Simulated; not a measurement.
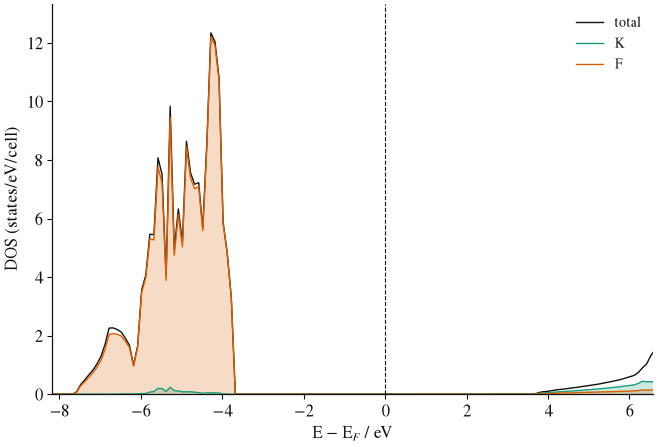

Density of states. Energies are counted from the Fermi level. The partial curves are projected on Löwdin-orthogonalised atomic shells.

Input of the run:

```yaml
crystal:
  lattice:
    - [3.9859, 0.0, 0.0]
    - [0.0, 3.9859, 0.0]
    - [0.0, 0.0, 3.9859]
  atoms:
    - { symbol: K, position: [0.5, 0.5, 0.5] }
    - { symbol: Mg, position: [0.0, 0.0, 0.0] }
    - { symbol: F, position: [0.0, 0.0, 0.5] }
    - { symbol: F, position: [0.0, 0.5, 0.0] }
    - { symbol: F, position: [0.5, 0.0, 0.0] }
hamiltonian:
  xc: pbe
  pseudopotentials: { kind: paw }
kpoints:
  mp_grid: { grid: [7, 7, 7] }
scf:
  occupations: { method: fermi_dirac, width: 0.05 }
  n_extra_bands: 12
output:
  forces: true
  stress: true
  eigenvalues: true
  dos: { projected: true, de: 0.05, nscf_kmesh: { grid: [11, 11, 11] } }
  write_density: true
  write_potential: true
  elf: true
  volumetric_format: npy
```

System: cubic perovskite-type KMgF3, space group Pm-3m, 5 atoms in the cell.

Level of theory: PBE, built-in PAW, no spin polarisation, no spin-orbit coupling, 7×7×7 k mesh in the self-consistent step, 420 eV cutoff, Fermi-Dirac smearing of 0.05 eV.

Q: Metal or insulator, going by the density of states?

A: There is a gap; over the k points computed it is 7.37 eV.

Q: Where is the tallest peak in the window, and which states make it?

A: The tallest peak in the window is at −4.3 eV; by projected weight it is F almost alone.

Q: Which states form the top of the valence band?

A: By projected weight, the top eV of the valence band is F almost alone.

The density of states comes from the program's own step for it, whose mesh and broadening can differ from those of the self-consistent step. Odd divisions of the mesh miss points on the zone boundary, where band edges often lie, so the gap on the mesh can be too wide. LDA, GGA and most meta-GGA functionals understate gaps. The cell is at 4 GPa in this functional.

A run of the calculation behind this (5 atoms in its input) needed 7.6 s (wall time) on one thread of Intel Xeon at 2.3 GHz, with a peak memory of 0.38 GiB. Command: `dft run input.yaml --threads 1 --pin off --max-ram 3584MiB --backend cpu --events-out ev --progress --plain --runs-dir out`. The host was shared with other jobs. The program was a development build.
